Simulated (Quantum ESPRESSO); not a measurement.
# Run report: Au, projected density-of-states run (part 3 of 3)

Au (Fm-3m, 1 atom in the cell); Kohn-Sham DFT of a periodic cell, PBE, spin-orbit coupling, PseudoDojo 0.4 FR PBE standard, no spin polarisation (Quantum ESPRESSO 7.5); cutoff 1346.96 eV, 11×11×11 k-mesh, fermi-dirac of 0.05 eV. The structure derives from an entry of the Crystallography Open Database.

Geometry of the input (Å; fractional positions):
```
-2.0350  0.0000  2.0350
0.0000  2.0350  2.0350
-2.0350  2.0350  0.0000
Au 0.0000  0.0000  0.0000
```

**Output, continued**
```
   -84.3536 -84.3536 -48.0548 -48.0548 -31.6161 -31.6161 -31.5284 -31.5284
    14.2476  14.2476  14.5851  14.5851  17.2941  17.2941  18.3517  18.3517
    19.4500  19.4500  24.4753  24.4753  26.0168  26.0168  29.1378  29.1378
    31.6809  31.6809  40.2659  40.2659  42.8796  42.8796  46.5853  46.5853

          k = 0.6364-0.2727 1.0000 (  1884 PWs)   bands (ev):

   -84.3556 -84.3556 -48.0477 -48.0477 -31.5962 -31.5962 -31.5074 -31.5074
    14.8410  14.8410  15.0133  15.0133  15.9147  15.9147  18.0849  18.0849
    18.7076  18.7076  21.8958  21.8958  28.6127  28.6127  30.3806  30.3806
    33.6278  33.6278  41.3902  41.3902  42.0374  42.0374  46.7863  46.7863

          k = 0.5455-0.1818 0.9091 (  1880 PWs)   bands (ev):

   -84.3544 -84.3544 -48.0519 -48.0519 -31.6039 -31.6039 -31.5242 -31.5242
    14.8980  14.8980  15.1848  15.1848  15.9652  15.9652  17.8532  17.8532
    19.0621  19.0621  23.8136  23.8136  26.4697  26.4697  29.8571  29.8571
    32.5068  32.5068  41.0276  41.0276  43.7173  43.7173  47.6718  47.6718

          k = 0.6364-0.0909 1.0000 (  1890 PWs)   bands (ev):

   -84.3537 -84.3537 -48.0542 -48.0542 -31.6076 -31.6076 -31.5334 -31.5334
    14.5851  14.5851  14.8684  14.8684  16.5236  16.5236  18.1292  18.1292
    19.3780  19.3780  24.3090  24.3090  26.9211  26.9211  29.0718  29.0718
    31.0601  31.0601  42.2276  42.2276  42.8711  42.8711  45.7369  45.7369

          k = 0.5455 0.0000 0.9091 (  1884 PWs)   bands (ev):

   -84.3536 -84.3536 -48.0545 -48.0545 -31.6034 -31.6034 -31.5399 -31.5399
    14.7677  14.7677  15.2501  15.2501  16.0565  16.0565  17.8654  17.8654
    19.3557  19.3557  25.2542  25.2542  26.6848  26.6848  28.0908  28.0908
    31.2159  31.2159  42.1940  42.1940  44.1903  44.1903  45.9814  45.9814

     the Fermi energy is    21.0611 ev

!    total energy              =    -295.40725393 Ry
     estimated scf accuracy    <          2.1E-11 Ry
     smearing contrib. (-TS)   =      -0.00019670 Ry
     internal energy E=F+TS    =    -295.40705722 Ry

     The total energy is F=E-TS. E is the sum of the following terms:
     one-electron contribution =     -81.08610059 Ry
     hartree contribution      =      51.59817159 Ry
     xc contribution           =     -50.72015195 Ry
     ewald contribution        =    -215.19897627 Ry

     convergence has been achieved in  11 iterations

     Forces acting on atoms (cartesian axes, Ry/au):

     atom    1 type  1   force =     0.00000000    0.00000000    0.00000000

     Total force =     0.000000     Total SCF correction =     0.000000

     Computing stress (Cartesian axis) and pressure

          total   stress  (Ry/bohr**3)                   (kbar)     P=       93.93
   0.00063849   0.00000000   0.00000000           93.93        0.00        0.00
   0.00000000   0.00063849  -0.00000000            0.00       93.93       -0.00
   0.00000000  -0.00000000   0.00063849            0.00       -0.00       93.93

=------------------------------------------------------------------------------=
   JOB DONE.
=------------------------------------------------------------------------------=
```

**File pp_density.out**
```
This program is part of the open-source Quantum ESPRESSO suite
     for quantum simulation of materials; please cite
         "P. Giannozzi et al., J. Phys.:Condens. Matter 21 395502 (2009);
         "P. Giannozzi et al., J. Phys.:Condens. Matter 29 465901 (2017);
         "P. Giannozzi et al., J. Chem. Phys. 152 154105 (2020);
          URL
     in publications or presentations arising from this work. More details at

     ./tmp/pwscf.save/

     IMPORTANT: XC functional enforced from input :
     Exchange-correlation= PBE
                           (   1   4   3   4   0   0   0)
     Any further DFT definition will be discarded
     Please, verify this is what you really want

     G-vector sticks info
     --------------------
     sticks:   dense  smooth     PW     G-vecs:    dense   smooth      PW
     Sum         805     805    253                15089    15089    2637

     Using Slab Decomposition

     Calling punch_plot, plot_num =   0
     Writing data to file  density.dat
     Reading data from file  density.dat

     Writing data to be plotted to file density.cube
     Plot Type: 3D                     Output format: Gaussian cube

=------------------------------------------------------------------------------=
   JOB DONE.
=------------------------------------------------------------------------------=
```

**File pp_potential.out**
```
This program is part of the open-source Quantum ESPRESSO suite
     for quantum simulation of materials; please cite
         "P. Giannozzi et al., J. Phys.:Condens. Matter 21 395502 (2009);
         "P. Giannozzi et al., J. Phys.:Condens. Matter 29 465901 (2017);
         "P. Giannozzi et al., J. Chem. Phys. 152 154105 (2020);
          URL
     in publications or presentations arising from this work. More details at

     ./tmp/pwscf.save/

     IMPORTANT: XC functional enforced from input :
     Exchange-correlation= PBE
                           (   1   4   3   4   0   0   0)
     Any further DFT definition will be discarded
     Please, verify this is what you really want

     G-vector sticks info
     --------------------
     sticks:   dense  smooth     PW     G-vecs:    dense   smooth      PW
     Sum         805     805    253                15089    15089    2637

     Using Slab Decomposition

     Calling punch_plot, plot_num =  11
     Writing data to file  potential.dat
     Reading data from file  potential.dat

     Writing data to be plotted to file potential.cube
     Plot Type: 3D                     Output format: Gaussian cube

=------------------------------------------------------------------------------=
   JOB DONE.
=------------------------------------------------------------------------------=
```

**File nscf.out**
```
This program is part of the open-source Quantum ESPRESSO suite
     for quantum simulation of materials; please cite
         "P. Giannozzi et al., J. Phys.:Condens. Matter 21 395502 (2009);
         "P. Giannozzi et al., J. Phys.:Condens. Matter 29 465901 (2017);
         "P. Giannozzi et al., J. Chem. Phys. 152 154105 (2020);
          URL
     in publications or presentations arising from this work. More details at

     Atomic positions and unit cell read from directory:
     ./tmp/pwscf.save/

     [opt_tetra]  Optimized tetrahedron method is used.

     G-vector sticks info
     --------------------
     sticks:   dense  smooth     PW     G-vecs:    dense   smooth      PW
     Sum         805     805    253                15089    15089    2637

     Using Slab Decomposition

     bravais-lattice index     =            2
     lattice parameter (alat)  =       7.6912  a.u.
     unit-cell volume          =     113.7417 (a.u.)^3
     number of atoms/cell      =            1
     number of atomic types    =            1
     number of electrons       =        19.00
     number of Kohn-Sham states=           32
     kinetic-energy cutoff     =      99.0000  Ry
     charge density cutoff     =     396.0000  Ry
     Exchange-correlation= PBE
                           (   1   4   3   4   0   0   0)
     Non magnetic calculation with spin-orbit

     celldm(1)=   7.691185  celldm(2)=   0.000000  celldm(3)=   0.000000
     celldm(4)=   0.000000  celldm(5)=   0.000000  celldm(6)=   0.000000

     crystal axes: (cart. coord. in units of alat)
               a(1) = (  -0.500000   0.000000   0.500000 )
               a(2) = (   0.000000   0.500000   0.500000 )
               a(3) = (  -0.500000   0.500000   0.000000 )

     reciprocal axes: (cart. coord. in units 2 pi/alat)
               b(1) = ( -1.000000 -1.000000  1.000000 )
               b(2) = (  1.000000  1.000000  1.000000 )
               b(3) = ( -1.000000  1.000000 -1.000000 )

     PseudoPot. # 1 for Au read from file:
     Au.upf
     Pseudo is Norm-conserving + core correction, Zval = 19.0
     Generated using ONCVPSP code by D. R. Hamann
     Using radial grid of 1356 points, 12 beta functions with:
                l(1) =   0
                l(2) =   0
                l(3) =   1
                l(4) =   1
                l(5) =   1
                l(6) =   1
                l(7) =   2
                l(8) =   2
                l(9) =   2
               l(10) =   2
               l(11) =   3
               l(12) =   3

     atomic species   valence    mass     pseudopotential
     Au               19.00   196.96660     Au( 1.00)

     48 Sym. Ops., with inversion, found

   Cartesian axes

     site n.     atom                  positions (alat units)
         1        Au     tau(   1) = (   0.0000000   0.0000000   0.0000000  )

     number of k points=   165 (tetrahedron method)

     Number of k-points >= 100: set verbosity='high' to print them.

     Dense  grid:    15089 G-vectors     FFT dimensions: (  36,  36,  36)

     The potential is recalculated from file :
     ./tmp/pwscf.save/charge-density

     Starting wfcs are   20 randomized atomic wfcs +   12 random wfcs

     Band Structure Calculation
     Davidson diagonalization with overlap

     ethr =  5.26E-11,  avg # of iterations = 28.2

     End of band structure calculation

     Number of k-points >= 100: set verbosity='high' to print the bands.

     the Fermi energy is    21.1173 ev
     (compare with:    21.0611 eV, computed in scf)

=------------------------------------------------------------------------------=
   JOB DONE.
=------------------------------------------------------------------------------=
```

**File projwfc.out**
```
This program is part of the open-source Quantum ESPRESSO suite
     for quantum simulation of materials; please cite
         "P. Giannozzi et al., J. Phys.:Condens. Matter 21 395502 (2009);
         "P. Giannozzi et al., J. Phys.:Condens. Matter 29 465901 (2017);
         "P. Giannozzi et al., J. Chem. Phys. 152 154105 (2020);
          URL
     in publications or presentations arising from this work. More details at

     ./tmp/pwscf.save/

     IMPORTANT: XC functional enforced from input :
     Exchange-correlation= PBE
                           (   1   4   3   4   0   0   0)
     Any further DFT definition will be discarded
     Please, verify this is what you really want

     G-vector sticks info
     --------------------
     sticks:   dense  smooth     PW     G-vecs:    dense   smooth      PW
     Sum         805     805    253                15089    15089    2637

     Using Slab Decomposition

     Optimized tetrahedron method (read from file)
     [opt_tetra]  Optimized tetrahedron method is used.

     Calling projwave ....

  Problem Sizes
  natomwfc =           20
  nbnd     =           32
  nkstot   =          165
  npwx     =         1917
  nkb      =           48

     Atomic states used for projection
     (read from pseudopotential files):

     state #   1: atom   1 (Au ), wfc  1 (l=0 j=0.5 m_j=-0.5)
     state #   2: atom   1 (Au ), wfc  1 (l=0 j=0.5 m_j= 0.5)
     state #   3: atom   1 (Au ), wfc  2 (l=1 j=1.5 m_j=-1.5)
     state #   4: atom   1 (Au ), wfc  2 (l=1 j=1.5 m_j=-0.5)
     state #   5: atom   1 (Au ), wfc  2 (l=1 j=1.5 m_j= 0.5)
     state #   6: atom   1 (Au ), wfc  2 (l=1 j=1.5 m_j= 1.5)
     state #   7: atom   1 (Au ), wfc  3 (l=1 j=0.5 m_j=-0.5)
     state #   8: atom   1 (Au ), wfc  3 (l=1 j=0.5 m_j= 0.5)
     state #   9: atom   1 (Au ), wfc  4 (l=2 j=2.5 m_j=-2.5)
     state #  10: atom   1 (Au ), wfc  4 (l=2 j=2.5 m_j=-1.5)
     state #  11: atom   1 (Au ), wfc  4 (l=2 j=2.5 m_j=-0.5)
     state #  12: atom   1 (Au ), wfc  4 (l=2 j=2.5 m_j= 0.5)
     state #  13: atom   1 (Au ), wfc  4 (l=2 j=2.5 m_j= 1.5)
     state #  14: atom   1 (Au ), wfc  4 (l=2 j=2.5 m_j= 2.5)
     state #  15: atom   1 (Au ), wfc  5 (l=2 j=1.5 m_j=-1.5)
     state #  16: atom   1 (Au ), wfc  5 (l=2 j=1.5 m_j=-0.5)
     state #  17: atom   1 (Au ), wfc  5 (l=2 j=1.5 m_j= 0.5)
     state #  18: atom   1 (Au ), wfc  5 (l=2 j=1.5 m_j= 1.5)
     state #  19: atom   1 (Au ), wfc  6 (l=0 j=0.5 m_j=-0.5)
     state #  20: atom   1 (Au ), wfc  6 (l=0 j=0.5 m_j= 0.5)

[... projections at each k point ...]
Lowdin Charges:

     Atom #   1: total charge =  18.8219, s =  3.0928,
     Atom #   1: total charge =  18.8219, p =  5.9990,
     Atom #   1: total charge =  18.8219, d =  9.7301,
     Spilling Parameter:   0.0094

=------------------------------------------------------------------------------=
   JOB DONE.
=------------------------------------------------------------------------------=
```

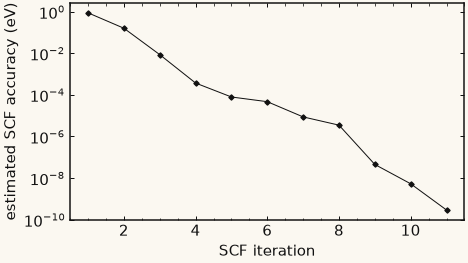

Convergence of the self-consistent field: estimated SCF accuracy against the iteration. The field takes 11 iterations in all.

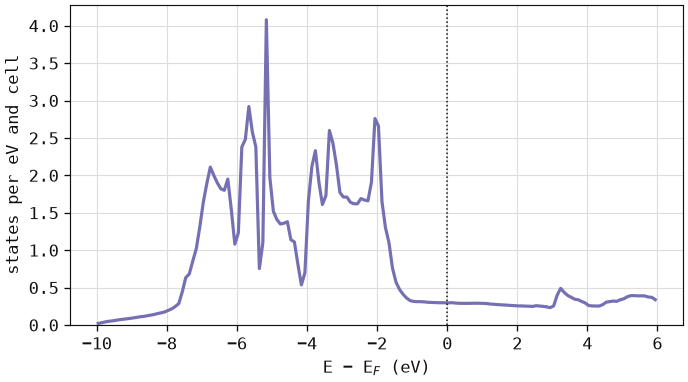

Density of states from the levels on the mesh of the run, whose fine structure reflects that mesh, with energies from the Fermi level of the run. At the top of the window the curve may fall because the computed bands end.

**Summary**

| quantity | value |
| --- | --- |
| outcome | converged |
| space group (tolerance 0.01 Å) | Fm-3m (225) |
| electrons treated | 19 |
| free energy | −4019.2204 eV |
| Fermi energy | 21.061 eV |
| gap on the k-point mesh | none (metallic) |
| pressure | 9.39 GPa |
| largest force (length of the vector) | under 0.001 eV/Å |
| hardware | 1 thread of AMD EPYC (Zen 3), 24 GiB of memory available, shared host |
| wall time | 3.5 min |
| peak memory | 0.35 GiB |

**Notes**

Settings chosen away from the usual ones: ecut_scale set to 1.3; mixing_mode set to TF. The cell is under a pressure of 9.4 GPa at this level, so it is not at its equilibrium volume.
